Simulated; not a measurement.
# Calculations on Ti2Pd

Part 1: Relaxation

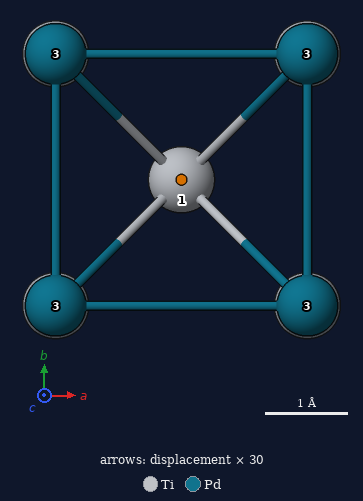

This is a relaxation of solid Ti2Pd (set up in I4/mmm) (coarse preliminary run). The starting structure is drawn; orange arrows show the displacements (the part carried along by the change of the cell is left out), magnified 30 times.

The picture is a ball-and-stick view of the conventional cell (2 times the calculation's cell), seen along the c axis. Lengths and directions refer to the drawn axes.

All numbers below come from DFT PBE, scalar-relativistic, plane waves, PAW. Settings: plane-wave cutoff 420 eV; k-point mesh 8 × 8 × 8; occupations gaussian; smearing width 0.1 eV; no spin polarisation; cell and atoms relaxed; force threshold 0.05 eV/Å; at most 80 steps.

Describe the change and its energy.

The largest moves relative to the cell, 0.044 Å, are those of Ti atoms. Pd stays in place. The volume changes by +1.5 %, with a = b 3.090 → 3.126 Å (+1.2 %), c 10.054 → 9.976 Å (−0.8 %). Among the contacts that change: Ti–Ti 2.837 → 2.793 Å, Pd–Ti 2.713 → 2.752 Å, Ti–Ti 3.090 → 3.126 Å, Pd–Pd 3.090 → 3.126 Å. The space group stays I4/mmm (No. 139). The energy falls by 13.4 meV per atom in 1 accepted move (3 points after the start). The largest force component goes from 0.74 to 0.0048 eV/Å. Pressure: 2.60 GPa at the start and −0.42 GPa at the end. The line search rejected the trial step at point 1 of the run, counted from 0. The SCF was repeated once at an unchanged geometry on a basis and grid sized afresh for the cell, which shifted the energy by less than 0.05 meV per atom at most.

Part 2: Relaxation

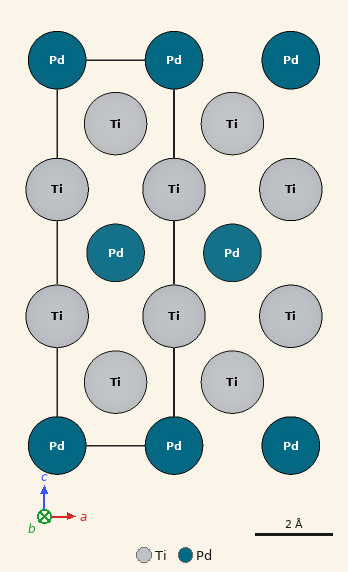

Solid Ti2Pd (set up in I4/mmm), before the relaxation. Style: spheres-only. Shown: the cell of the calculation, repeated 2 × 1 × 1 with one cell outlined, along the b axis.

Case: biaxial strain in the a-b plane of -2.0 %; c and atoms relaxed.

The calculation used DFT PBE, scalar-relativistic, plane waves, PAW.

Input
```yaml
crystal:
  lattice:
    - [3.059733741, 0.0, 0.0]
    - [0.0, 3.059733741, 0.0]
    - [0.0, 0.0, 10.0910320864]
  atoms:
    - { symbol: Ti, position: [0.0, 0.0, 0.3355032707] }
    - { symbol: Ti, position: [0.5, 0.5, 0.1644967293] }
    - { symbol: Ti, position: [0.5, 0.5, 0.8355032707] }
    - { symbol: Ti, position: [0.0, 0.0, 0.6644967293] }
    - { symbol: Pd, position: [0.0, 0.0, 0.0] }
    - { symbol: Pd, position: [0.5, 0.5, 0.5] }
basis:
  ecutwfc: 420
kpoints:
  mp_grid: { grid: [12, 12, 4] }
hamiltonian:
  xc: pbe
scf:
  occupations: { method: gaussian, width: 0.1 }
output:
  forces: true
  stress: true
  eigenvalues: true
relax:
  adjacent_minimum: "off"
  f_tol: 0.008
  max_steps: 40
  cell: { stress_tol: 0.05, fix: [a, b, gamma] }
```

Where does the relaxation end?

Answer. Over 3 accepted moves (4 points after the start) the energy falls by 3.3 meV per atom. The largest force component goes from 0.038 to 0.0045 eV/Å. Pressure: 4.51 GPa at the start and 1.50 GPa at the end. At 1 point the geometry stayed and the basis and grid were re-selected for the new cell (energy shift of 0.1 meV per atom at most each time). The atoms keep their places relative to the cell (all moves are under 0.005 Å). Cell: a = b unchanged at 3.060 Å, c 10.091 → 10.302 Å (+2.1 %). Volume +2.1 %. Near-neighbour distances that change, for instance: Ti1–Pd6 2.727 → 2.749 Å, Ti1–Ti2 2.767 → 2.789 Å. The space group stays I4/mmm (No. 139).

After the run, drawn alike:

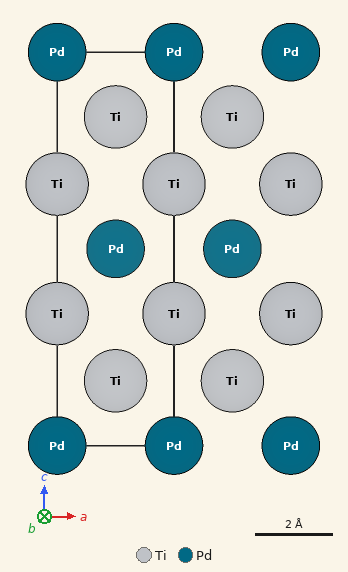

Part 3: A change

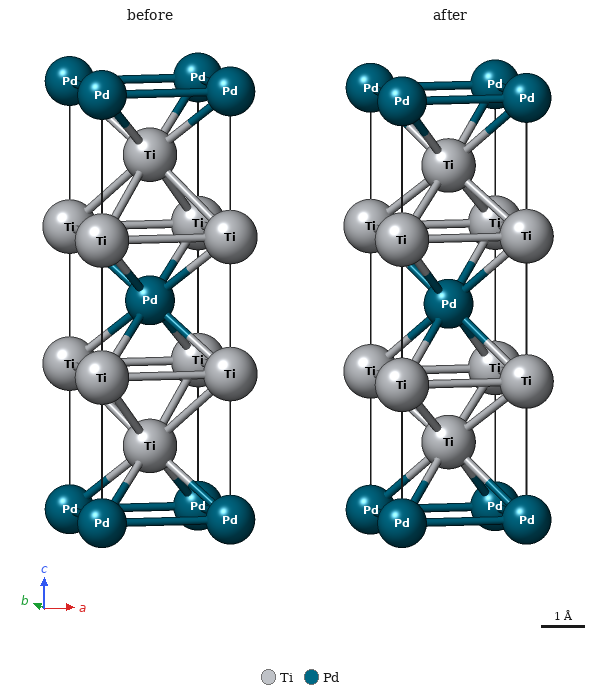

Left: a symmetric starting cell of Ti2Pd. Right: the same structure after one change, at the same scale. Style: ball-and-stick. Shown: the conventional cell (2 times the calculation's cell), slightly off an axis. Lengths and directions refer to the drawn axes.

These are results of DFT PBEsol, scalar-relativistic, plane waves, PAW, not measurements. Settings: plane-wave cutoff 420 eV; k-point mesh 18 × 18 × 18; occupations gaussian; smearing width 0.1 eV; no spin polarisation.

What was changed?

Answer. The cell is strained by −1.5 % along c and −3.0 % across it (volume −7.3 %) and the Ti atoms are displaced by 0.12 Å relative to the cell. No relaxation follows. The starting cell wasn't computed here and needn't be at equilibrium, so pressure and forces aren't due to the change alone.

What does the change do?

Answer. The pressure is 8.0 GPa (not all of it need come from the change, since the unchanged cell can be under pressure at this level too). The principal stresses (compression positive) are 5.7 GPa along c and 9.2 GPa across it. The largest forces, 1.5 eV/Å, act on 2 Ti atoms of the calculation's cell. The forces point straight back along the displacements (cosine −1.00). Among the bonded contacts that change: Ti–Ti 2.837 → 2.621 Å, Ti–Ti 3.090 → 2.998 Å, Pd–Pd 3.090 → 2.998 Å, Pd–Ti 2.713 → 2.721 Å. The space group stays I4/mmm (No. 139).

Part 4: Distortion

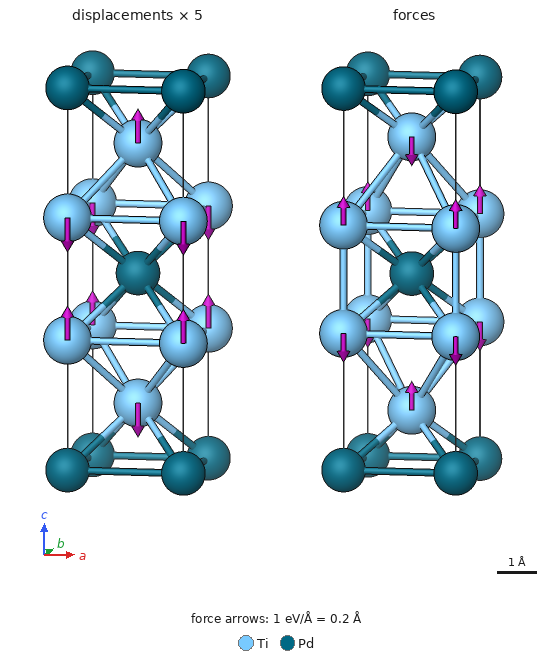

Left: a symmetric starting cell of Ti2Pd, with purple arrows for the displacements applied to it (without the part that the change of the cell carries along). Right: the displaced structure with the computed forces. Besides, the cell is strained by −0.2 % along c and −3.2 % across it (volume −6.4 %). The picture is a ball-and-stick view of the conventional cell (2 times the calculation's cell), seen slightly off an axis. Lengths and directions refer to the drawn axes.

These are results of DFT PBE, scalar-relativistic, plane waves, PAW, not measurements. Settings: plane-wave cutoff 420 eV; k-point mesh 18 × 18 × 18; occupations gaussian; smearing width 0.1 eV; no spin polarisation.

> How do the forces relate to the distortion?

The Ti atoms are displaced by 0.18 Å relative to the cell. No relaxation follows. The starting cell wasn't computed here and needn't be at equilibrium, so pressure and forces aren't due to the change alone. The pressure is 24.0 GPa (not all of it need come from the change, since the unchanged cell can be under pressure at this level too). The principal stresses (compression positive) are 19.2 GPa along c and 26.4 GPa across it. The largest forces, 3.9 eV/Å, act on 2 Ti atoms of the calculation's cell. The forces point straight back along the displacements (cosine −1.00). Among the bonded contacts that change: Ti–Ti 3.217 → 2.845 Å, Ti–Ti 2.837 → 3.033 Å, Pd–Ti 2.713 → 2.549 Å, Ti–Ti 3.090 → 2.992 Å. The space group stays I4/mmm (No. 139).

Part 5: Distortion

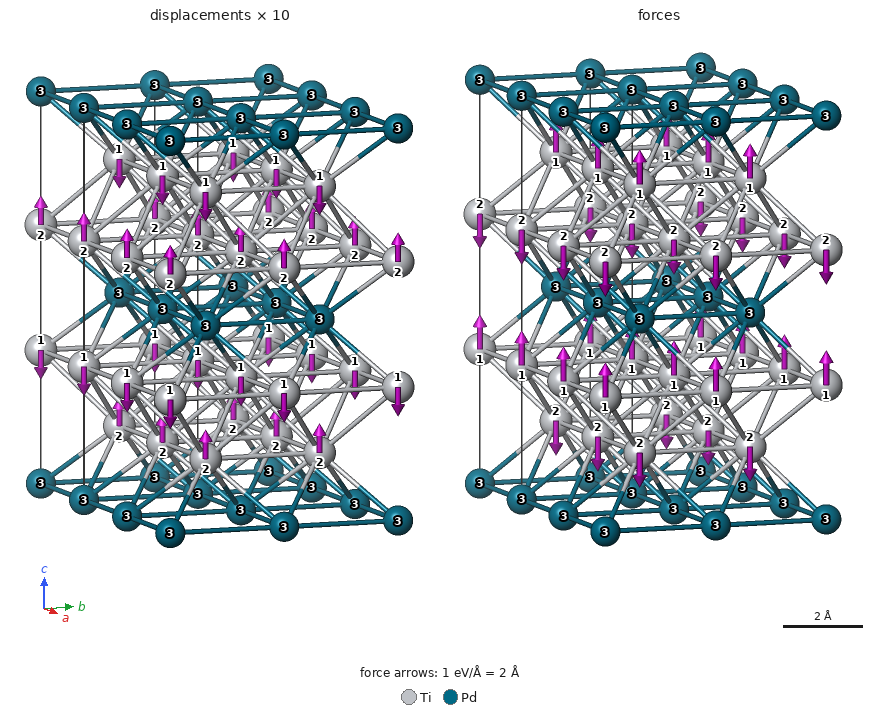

Left: a symmetric starting cell of Ti2Pd, with purple arrows for the displacements applied to it (without the part that the change of the cell carries along). Right: the displaced structure with the computed forces. Besides, the cell is strained by +3.0 % along c and −3.0 % across it (volume −3.2 %). The picture is a ball-and-stick view of the conventional cell (2 times the calculation's cell), repeated 3 × 2 × 1 with one cell outlined, seen slightly off an axis. Lengths and directions refer to the drawn axes.

Computed with DFT PBE, scalar-relativistic, plane waves, PAW. Settings: plane-wave cutoff 420 eV; k-point mesh 18 × 18 × 18; occupations gaussian; smearing width 0.1 eV; no spin polarisation.

How do the forces relate to the distortion?

Answer. The Ti atoms are displaced by 0.08 Å relative to the cell: Ti1 0.08 Å along −c. No relaxation follows. The starting cell wasn't computed here and needn't be at equilibrium, so pressure and forces aren't due to the change alone. Among the bonded contacts that change: Ti–Ti 2.837 → 2.724 Å, Ti–Ti 3.090 → 2.997 Å, Pd–Pd 3.090 → 2.997 Å, Pd–Ti 2.713 → 2.737 Å. The space group stays I4/mmm (No. 139). The pressure is 7.4 GPa (not all of it need come from the change, since the unchanged cell can be under pressure at this level too). The principal stresses (compression positive) are 5.4 GPa along c and 8.4 GPa across it. The largest forces, 0.45 eV/Å, act on Ti1 and Ti2; on Ti2 it points along −c. The forces point straight back along the displacements (cosine −1.00).

Part 6: Series

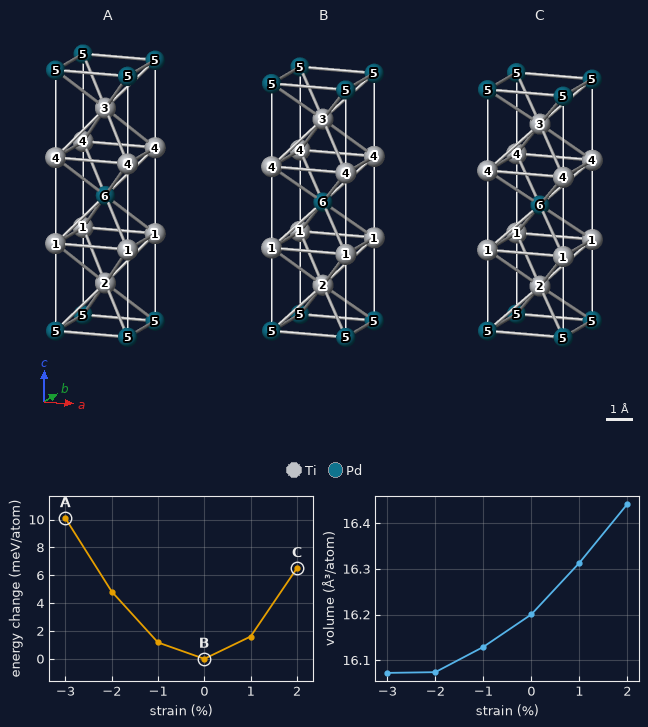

Members of a series of calculations on a crystal of Ti2Pd (set up in I4/mmm), marked on the first curve. A ball-and-stick model of the cell of the calculation, seen slightly off an axis.

Theory: DFT PBE, scalar-relativistic, plane waves, PAW. Settings: plane-wave cutoff 420 eV; k-point mesh 12 × 12 × 4; occupations gaussian; smearing width 0.1 eV; no spin polarisation.

> Which kind of strain is it, and how does the structure respond?

Biaxial strain in the a–b plane, c and atoms relaxed. A (strain −3.0 %): energy change 10.1 meV/atom, volume 16.07 Å³ per atom. B (strain 0.0 %): energy change 0.0 meV/atom, volume 16.20 Å³ per atom. C (strain 2.0 %): energy change 6.5 meV/atom, volume 16.44 Å³ per atom. The rest compares A with C. The drawn cell changes as follows: a = b 3.029 → 3.185 Å (+5.2 %), c 10.514 → 9.727 Å (−7.5 %); the volume changes by +2.3 %. Some distances before and after: Ti–Ti 3.029 → 3.185 Å, Pd–Pd 3.029 → 3.185 Å, Ti–Ti 2.794 → 2.802 Å.

Wall time of the runs, where recorded: PBE single point (3 runs, 3 to 6 atoms), 18 to 20 s each; PBEsol single point (3 atoms), 28 s; PBE cell relaxation (6 runs, 3 to 6 atoms), 16 s to 1.9 min each. They ran on one thread (processor not recorded). Each time covers all that its run computed. The program was a development build.
